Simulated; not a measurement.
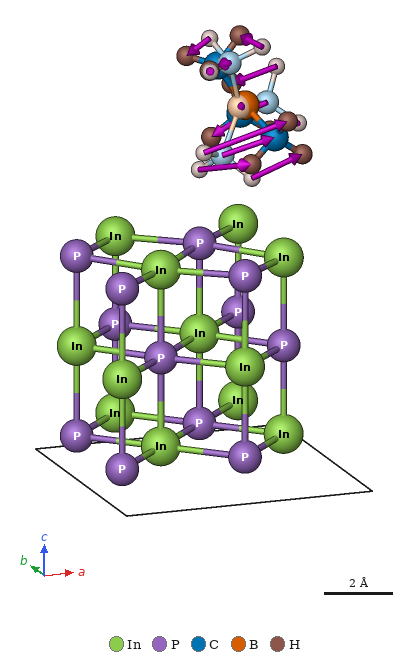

This is a constrained relaxation of a slab of composition In12BP12H9C3 (cut from the Fm-3m phase). The starting structure is drawn faded, the final one solid; purple arrows show the displacements, at their true length.

The picture is a ball-and-stick view of the cell of the calculation, outlined in the plane, without the vacuum (origin shifted), seen slightly off an axis.

Case: 1 BMe3 a cell, inverted, over a top P site. The slab is the (1 0 0) face of InP with BMe3 on it. 8 atoms are held fixed.

All numbers below come from DFT PBE+D3(BJ), scalar-relativistic, plane waves, PAW. Set-up: plane-wave cutoff 420 eV; k-point mesh 3 × 3 × 1; occupations gaussian; smearing width 0.1 eV; no spin polarisation; dipole correction; atoms relaxed in a fixed cell; force threshold 0.04 eV/Å; at most 100 steps.

**Atoms of which element are displaced furthest, and by how much?**

Hydrogen: up to 2.65 Å, against 1.65 Å for carbon.

**What happened in the run?**

The energy falls by 0.506 eV per cell of the calculation in 39 geometry steps. Largest force component left free by the constraints: 1.4 eV/Å at the start, 0.0064 eV/Å at the end. The forces were under the threshold at step 17 (counted from 0), but the run went on from there. The largest move is that of an H atom, 2.65 Å at 69° to the normal (+c side). Largest moves by element: H 2.65 Å, C 1.65 Å, B 0.23 Å, P 0.02 Å, In 0.01 Å. The cell stays as it was. Some distances before and after: B–C 1.590 → 1.572 Å, In–P 2.773 → 2.762 Å, C–H 1.110 → 1.099 Å, In–P 2.773 → 2.784 Å. Among the angles between lasting bonds that change: B–C–H 109.4° → 114.6°, B–C–H 109.5° → 114.5°, B–C–H 110.3° → 114.7°.

Limits of the set-up: the periodic images lie only 7.7 Å apart, so the values are limited by the cell's size.

Time and hardware: the PBE+D3(BJ) relaxation behind this (37 atoms in its input) took 19 min of wall time on 4 threads of Intel Xeon Platinum 8488C (Sapphire Rapids), with a peak memory of 5.2 GiB. Command: `dft run input.yaml --threads 4 --pin off --max-ram 12288MiB --backend cpu --events-out ev --progress --plain --runs-dir out`. The host was shared with other jobs. The program was a development build.
